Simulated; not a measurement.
Phonon calculation, with input and output: Al2Pt (part 1 of 2)

The run: phonon calculation of Al2Pt (Fm-3m, 3 atoms in the cell). Method and program: DFT PBE, scalar-relativistic, plane waves, PAW, no spin polarisation.

The structure derives from an entry of the Crystallography Open Database. It belongs to a series of runs on one base structure; here: electron-phonon coupling, resistivity and closed forms of Tc. Figures and captions count atoms from 1; the log counts them from 0 in places.

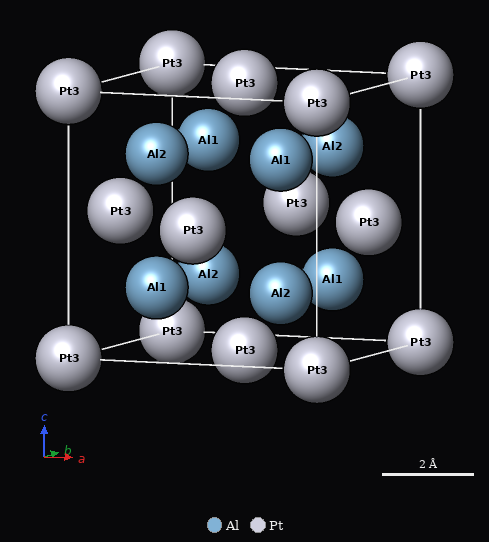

The input geometry (spheres-only view of the cell 4 times as large as that of the calculation, set on its symmetry axes, seen slightly off an axis; atoms are numbered from 1 in the order of the input).

Input:
```yaml
crystal:
  lattice:
    - [0.0, 2.9721228399, 2.9721228399]
    - [2.9721228399, 0.0, 2.9721228399]
    - [2.9721228399, 2.9721228399, 0.0]
  atoms:
    - { symbol: Al, position: [0.25, 0.25, 0.25] }
    - { symbol: Al, position: [0.75, 0.75, 0.75] }
    - { symbol: Pt, position: [0.0, 0.0, 0.0] }
basis:
  ecutwfc: 420
  ecutrho_ratio: 4
kpoints:
  mp_grid: { grid: [10, 10, 10] }
hamiltonian:
  xc: pbe
scf:
  occupations: { method: methfessel_paxton, width: 0.2 }
output: {}
phonons:
  supercell: [2, 2, 2]
  qpath:
    path:
      - [[0.0, 0.0, 0.0], [0.5, 0.0, 0.5], [0.625, 0.25, 0.625]]
      - [[0.375, 0.375, 0.75], [0.0, 0.0, 0.0], [0.5, 0.5, 0.5], [0.5, 0.25, 0.75], [0.5, 0.0, 0.5]]
    npoints: 6
  electrical_resistivity: { mesh: [20, 20, 20], temperatures: [50, 100, 200, 300, 500] }
  superconductivity: { mesh: [20, 20, 20], eliashberg_equations: false }
```

Hardware: 8 threads of Arm Neoverse V1, 24 GiB of memory available, shared host.

Launch command:
```bash
dft run input.yaml --threads 8 --pin off --max-ram 15360MiB --backend cpu --events-out ev --progress --plain --runs-dir out
```

What the program printed:
```
Warning: phonons: the dynamical matrix that this run interpolates holds no multipole term above the dipole-dipole one, and a site of this crystal is no centre of inversion, so its interpolated transverse optical and acoustic branches and sound speeds can stay off near Gamma, and the density of states and the thermodynamics with them. What a run solves at a wave vector of phonons.qpoints, Gamma apart, where the deck admits one, is free of this, and under fd what a larger phonons.supercell samples
Engine: dft, aarch64-unknown-linux-gnu
Pseudopotentials: kind: paw
Pseudopotential: Al, paw, valence charge 3, recommended cutoff 420 eV (normal), Al.paw
Pseudopotential: Pt, paw, valence charge 18, recommended cutoff 420 eV (normal), Pt.paw
Functional definition: PBE
  parameter kappa = 0.804
  parameter beta = 0.06672455060314922
  exchange = pbe_x(kappa = kappa, mu = beta*pi^2/3)
  correlation = pbe_c(beta = beta)
Crystal: 24 atoms, lattice volume = 420.069 Å³
Basis set: ecut = 420 eV, 8099 PW (Γ), exchange–correlation on 120×120×120 points (8 copies of the dense FFT grid, shifted against one another)
Bands: 128, of which v1, the nominal top of the filled ones, is band 96 counted from 1 (95 counted from 0)
Symmetry: 384 space group operations
k-points: 10 of 125
Non-local potential: Al, projectors of the file, l = 0: 2, l = 1: 2, l = 2: 1
Non-local potential: Pt, projectors of the file, l = 0: 3, l = 1: 2, l = 2: 2, l = 3: 1
PAW form: soft (Blöchl's): semilocal exchange-correlation on the pseudo side does not see the compensation charge
PAW one-centre angular grid: Al, 110 points (default); XC on 64 Gauss nodes
PAW one-centre angular grid: Pt, 590 points (default); XC on 64 Gauss nodes
Initial density: handed on by an earlier stage of this run
Initial wavefunctions: those handed on with the density
Functional: x = pbe(κ = 0.804, μ = 0.2195149727645171), c = pbe(β = 0.06672455060314922)
SCF iter   1: F=—  HF=-108805.405188 eV  |F-HF|=—  |Δ(HF+E_count)|=         —  Δρ=4.64e-8  dr2=5.11e-12  ethr=1.00e-12  ⟨swp⟩=3.0  Hψ=3161  notcnv=0  defer=2
preconditioner: auto → Resta (q_TF=auto, 2.395 Å⁻¹)  ε∞=7.3  [insulator: Δε(μ)=0.136 eV  Ē_g=8.156 eV  σ=0.200 eV  W_gap=0.52  n_scr=112 (ndim 8)  ℏωp=20.5 eV  f_vac=0.000  D(μ)=8.83/eV (n_scr^D=58)  ε∞_Penn≈7.3]
SCF iter   2: F=-108805.405188 eV  HF=-108805.405188 eV  |F-HF|=0.00e0  |Δ(HF+E_count)|=  2.91e-11  S|Δr|=    0.00e0  Δρ=2.57e-8  dr2=2.32e-12  ethr=1.00e-12  ⟨swp⟩=4.2  Hψ=2817  notcnv=0
SCF 1 converged in 2 iterations: F = -108805.405188 eV  dr2 = 2.32e-12
  greatest PAW one-centre occupation: 1.000 electrons in one spin orbital (limit 2), on the Pt atom at site 23 (counted from 0), in its partial waves of l = 0
Crystal: 3 atoms, lattice volume = 52.509 Å³
Basis set: ecut = 420 eV, 965 PW (Γ), exchange–correlation on 60×60×60 points (8 copies of the dense FFT grid, shifted against one another)
Bands: 16, of which v1, the nominal top of the filled ones, is band 12 counted from 1 (11 counted from 0)
Symmetry: 48 space group operations
k-points: 47 of 1000
Initial density: read from a saved state, or passed on in memory by an earlier SCF of this step, an earlier step, the calling program or the single point that the run made first
Initial wavefunctions: pseudopotential atomic-orbital guess
iter 1 solved again at ethr=3.26e-8 eV; its pass at ethr=3.10e-3 eV (dr2=7.82e-6 eV) is discarded
SCF iter   1: F=—  HF=-13600.675688 eV  |F-HF|=—  |Δ(HF+E_count)|=         —  Δρ=8.91e-7  dr2=2.18e-10  ethr=3.26e-8  ⟨swp⟩=4.1  Hψ=6145  notcnv=0
eigensolver tolerance schedule: the retry pair's looser diagonalisation over-reported the residual by 35923.29 of it (diagonalisation noise at 0.61 of the residual, at the tolerance the schedule requests for it); recorded, not acted on — ethr = c·dr2/N_el stays at c = 1.0e-1
preconditioner: auto → none  [insulator: Δε(μ)=0.136 eV  Ē_g=8.215 eV  σ=0.200 eV  W_gap=0.52  n_scr=14 (ndim 8)  ℏωp=20.5 eV  f_vac=0.000  D(μ)=1.10/eV (n_scr^D=8)  ε∞_Penn≈7.2]
SCF iter   2: F=-13600.675648 eV  HF=-13600.675648 eV  |F-HF|=4.37e-11  |Δ(HF+E_count)|=   3.94e-5  S|Δr|=    0.00e0  Δρ=5.54e-7  dr2=1.21e-10  ethr=1.00e-12  ⟨swp⟩=6.1  Hψ=3259  notcnv=0
SCF 2 converged in 2 iterations: F = -13600.675648 eV  dr2 = 1.21e-10
  greatest PAW one-centre occupation: 1.000 electrons in one spin orbital (limit 2), on the Pt atom at site 2 (counted from 0), in its partial waves of l = 0
phonons: the bands overlap, so this run is a metal and interpolates without the dipole-dipole term. If the crystal is really an insulator or semiconductor, its LO-TO splitting is missing
Symmetry: 8 space group operations
k-points: 18 of 125 (time reversal used)
iter 1 solved again at ethr=2.53e-8 eV; its pass at ethr=3.10e-3 eV (dr2=4.86e-5 eV) is discarded
SCF iter   1: F=—  HF=-108805.404850 eV  |F-HF|=—  |Δ(HF+E_count)|=         —  Δρ=9.50e-5  dr2=1.74e-5  ethr=2.53e-8  ⟨swp⟩=2.8  Hψ=8639  notcnv=0  defer=18
SCF iter   2: F=—  HF=-108805.404529 eV  |F-HF|=—  |Δ(HF+E_count)|=   3.21e-4  S|Δr|=    0.00e0  Δρ=5.19e-5  dr2=5.96e-6  ethr=9.08e-9  ⟨swp⟩=1.0  Hψ=1885  notcnv=0  defer=18
SCF iter   3: F=—  HF=-108805.405157 eV  |F-HF|=—  |Δ(HF+E_count)|=   6.28e-4  S|Δr|=    0.00e0  Δρ=3.64e-6  dr2=1.00e-7  ethr=3.10e-9  ⟨swp⟩=2.1  Hψ=2911  notcnv=0  defer=18
SCF iter   4: F=—  HF=-108805.405157 eV  |F-HF|=—  |Δ(HF+E_count)|=   1.22e-8  S|Δr|=    0.00e0  Δρ=1.12e-6  dr2=1.07e-8  ethr=5.23e-11  ⟨swp⟩=2.1  Hψ=3349  notcnv=0  defer=18
SCF iter   5: F=—  HF=-108805.405157 eV  |F-HF|=—  |Δ(HF+E_count)|=   1.72e-9  S|Δr|=    0.00e0  Δρ=3.85e-7  dr2=8.62e-10  ethr=5.60e-12  ⟨swp⟩=2.0  Hψ=2825  notcnv=0  defer=18
SCF iter   6: F=—  HF=-108805.405157 eV  |F-HF|=—  |Δ(HF+E_count)|=  1.16e-10  S|Δr|=    0.00e0  Δρ=8.57e-8  dr2=4.77e-11  ethr=1.00e-12  ⟨swp⟩=2.0  Hψ=2865  notcnv=0  defer=18
SCF iter   7: F=-108805.405157 eV  HF=-108805.405157 eV  |F-HF|=4.37e-11  |Δ(HF+E_count)|=  5.82e-11  S|Δr|=    0.00e0  Δρ=1.93e-8  dr2=2.41e-12  ethr=1.00e-12  ⟨swp⟩=5.1  Hψ=8610  notcnv=0
SCF 3 converged in 7 iterations: F = -108805.405157 eV  dr2 = 2.41e-12
Symmetry: 4 space group operations
k-points: 27 of 125 (time reversal used)
iter 1 solved again at ethr=6.93e-9 eV; its pass at ethr=3.10e-3 eV (dr2=1.33e-5 eV) is discarded
SCF iter   1: F=—  HF=-108805.405483 eV  |F-HF|=—  |Δ(HF+E_count)|=         —  Δρ=3.66e-5  dr2=1.49e-5  ethr=6.93e-9  ⟨swp⟩=2.1  Hψ=11402  notcnv=0  defer=27
preconditioner: auto → Resta (q_TF=auto, 2.395 Å⁻¹)  ε∞=7.3  [insulator: Δε(μ)=0.135 eV  Ē_g=8.156 eV  σ=0.200 eV  W_gap=0.52  n_scr=112 (ndim 8)  ℏωp=20.5 eV  f_vac=0.000  D(μ)=8.83/eV (n_scr^D=58)  ε∞_Penn≈7.3]
SCF iter   2: F=—  HF=-108805.405168 eV  |F-HF|=—  |Δ(HF+E_count)|=   3.14e-4  S|Δr|=    0.00e0  Δρ=1.88e-5  dr2=3.48e-6  ethr=6.93e-9  ⟨swp⟩=2.3  Hψ=4190  notcnv=0  defer=27
SCF iter   3: F=—  HF=-108805.405168 eV  |F-HF|=—  |Δ(HF+E_count)|=   6.81e-7  S|Δr|=    0.00e0  Δρ=2.97e-6  dr2=3.74e-8  ethr=1.81e-9  ⟨swp⟩=2.0  Hψ=4342  notcnv=0  defer=27
SCF iter   4: F=—  HF=-108805.405168 eV  |F-HF|=—  |Δ(HF+E_count)|=   1.40e-9  S|Δr|=    0.00e0  Δρ=5.67e-7  dr2=1.28e-9  ethr=1.95e-11  ⟨swp⟩=2.0  Hψ=4822  notcnv=0  defer=27
SCF iter   5: F=—  HF=-108805.405168 eV  |F-HF|=—  |Δ(HF+E_count)|=  1.46e-10  S|Δr|=    0.00e0  Δρ=1.36e-7  dr2=9.62e-11  ethr=1.00e-12  ⟨swp⟩=2.6  Hψ=4865  notcnv=0  defer=27
SCF iter   6: F=—  HF=-108805.405168 eV  |F-HF|=—  |Δ(HF+E_count)|=    0.00e0  S|Δr|=    0.00e0  Δρ=3.34e-8  dr2=6.82e-12  ethr=1.00e-12  ⟨swp⟩=1.0  Hψ=2832  notcnv=0  defer=27
SCF iter   7: F=-108805.405168 eV  HF=-108805.405168 eV  |F-HF|=0.00e0  |Δ(HF+E_count)|=  2.91e-11  S|Δr|=    0.00e0  Δρ=9.92e-9  dr2=7.82e-13  ethr=1.00e-12  ⟨swp⟩=5.0  Hψ=12170  notcnv=0
SCF 4 converged in 7 iterations: F = -108805.405168 eV  dr2 = 7.82e-13
  greatest PAW one-centre occupation: 1.000 electrons in one spin orbital (limit 2), on the Pt atom at site 8 (counted from 0), in its partial waves of l = 0
Initial density: superposition of atomic densities (neutral atoms: chi_scale 0, normalization atom), corrected by the library's trained network
SCF iter   1: F=—  HF=-13600.675160 eV  |F-HF|=—  |Δ(HF+E_count)|=         —  Δρ=1.41e-3  dr2=9.03e-4  ethr=1.77e-3  ⟨swp⟩=5.2  Hψ=3786  notcnv=0
preconditioner: auto → none  [insulator: Δε(μ)=0.136 eV  Ē_g=8.206 eV  σ=0.200 eV  W_gap=0.52  n_scr=14 (ndim 8)  ℏωp=20.5 eV  f_vac=0.002  D(μ)=1.11/eV (n_scr^D=8)  ε∞_Penn≈7.2]
SCF iter   2: F=—  HF=-13600.675580 eV  |F-HF|=—  |Δ(HF+E_count)|=   4.20e-4  S|Δr|=    0.00e0  Δρ=6.43e-4  dr2=1.45e-4  ethr=3.76e-6  ⟨swp⟩=2.4  Hψ=1535  notcnv=0
SCF iter   3: F=—  HF=-13600.675686 eV  |F-HF|=—  |Δ(HF+E_count)|=   1.06e-4  S|Δr|=    0.00e0  Δρ=7.09e-5  dr2=5.35e-7  ethr=6.03e-7  ⟨swp⟩=2.0  Hψ=1088  notcnv=0
SCF iter   4: F=—  HF=-13600.675648 eV  |F-HF|=—  |Δ(HF+E_count)|=   3.75e-5  S|Δr|=    0.00e0  Δρ=1.48e-5  dr2=2.96e-8  ethr=2.23e-9  ⟨swp⟩=2.2  Hψ=1231  notcnv=0
SCF iter   5: F=—  HF=-13600.675648 eV  |F-HF|=—  |Δ(HF+E_count)|=   1.26e-7  S|Δr|=    0.00e0  Δρ=1.28e-6  dr2=6.49e-10  ethr=1.23e-10  ⟨swp⟩=2.0  Hψ=1231  notcnv=0
SCF iter   6: F=—  HF=-13600.675648 eV  |F-HF|=—  |Δ(HF+E_count)|=  3.57e-10  S|Δr|=    0.00e0  Δρ=3.91e-7  dr2=8.64e-11  ethr=1.00e-12  ⟨swp⟩=3.0  Hψ=1924  notcnv=0
SCF iter   7: F=-13600.675648 eV  HF=-13600.675648 eV  |F-HF|=3.64e-12  |Δ(HF+E_count)|=  6.55e-11  S|Δr|=    0.00e0  Δρ=1.03e-7  dr2=5.69e-12  ethr=1.00e-12  ⟨swp⟩=2.0  Hψ=1495  notcnv=0
SCF 5 converged in 7 iterations: F = -13600.675648 eV  dr2 = 5.69e-12
NSCF: frozen V_eff on 47 k-points
NSCF: frozen V_eff on 29 k-points
NSCF: frozen V_eff on 256 k-points
SCF converged after 2 iterations
Stability not checked: this state was not tested for a lower state beside it, because cold or Methfessel-Paxton smearing, or corrected tetrahedra, fill the levels in a way that the test cannot read (fill_not_monotonic; see scf.lower_state_search)
Free energy (F): -108805.405188 eV
Harris-Foulkes:  -108805.405188 eV  (|F-HF|=0.00e0)
Internal energy: -108805.408673 eV  (E = F + TS)
E sigma→0 (E₀):  -108805.406059 eV
Entropy (-TS):   0.003486 eV (0.145 meV/atom)
Fermi energy:    11.121775 eV
--- Per-component energies (eV) ---
  E_band       = -2527.852530
  E_kinetic    = 5488.155064
  E_local      = -21757.421579  (includes V_loc(G=0)·N_el)
  E_nonlocal   = 1739.286980
  E_hartree    = 8640.684306
  E_xc         = -2744.679777
  E_vxc        = -2905.548126  (∫ρ·V_xc dr)
  E_paw        = -83109.081908  (= ΣΔE_a)
  E_vpaw       = -2373.695094  (= ΣTr[D̂ρ^β])
  E_aug_tail   = 0.001482  (compensation charges beyond the density's cutoff)
  E_ewald      = -17062.353242
  E_smearing   = 0.003486  (= −TS)
  E_closure    = -0.000000  (closes the sum)
  Σ components = -108805.405188   (vs F -108805.405188, Δ=0.00e0)
--- Forces (eV/Å), atoms counted from 1 ---
  atom   1  Al     0.00000000    -0.00000000     0.00000000
  atom   2  Al     0.00000000    -0.00000000     0.00000000
  atom   3  Pt     0.00000000     0.00000000     0.00000000
  atom   4  Al    -0.00000000    -0.00000000     0.00000000
  atom   5  Al     0.00000000    -0.00000000     0.00000000
  atom   6  Pt     0.00000000    -0.00000000    -0.00000000
  atom   7  Al    -0.00000000    -0.00000000     0.00000000
  atom   8  Al    -0.00000000     0.00000000    -0.00000000
  atom   9  Pt     0.00000000     0.00000000     0.00000000
  atom  10  Al    -0.00000000    -0.00000000    -0.00000000
  atom  11  Al     0.00000000    -0.00000000     0.00000000
  atom  12  Pt     0.00000000     0.00000000     0.00000000
  atom  13  Al    -0.00000000     0.00000000    -0.00000000
  atom  14  Al     0.00000000     0.00000000     0.00000000
  atom  15  Pt     0.00000000    -0.00000000    -0.00000000
  atom  16  Al     0.00000000     0.00000000    -0.00000000
  atom  17  Al    -0.00000000    -0.00000000     0.00000000
  atom  18  Pt     0.00000000    -0.00000000    -0.00000000
  atom  19  Al    -0.00000000    -0.00000000    -0.00000000
  atom  20  Al     0.00000000    -0.00000000     0.00000000
  atom  21  Pt     0.00000000    -0.00000000     0.00000000
  atom  22  Al    -0.00000000    -0.00000000    -0.00000000
  atom  23  Al    -0.00000000    -0.00000000     0.00000000
  atom  24  Pt     0.00000000    -0.00000000     0.00000000
  max |Σ_I F_I| component: 2.23e-17 eV/Å
--- Band table (eV; the first three rows and the last of 10) ---
```

Cost: the PBE phonon run behind this took 1.7 min (wall time) on 8 threads of Arm Neoverse V1. The machine was shared, and the program was a development build.
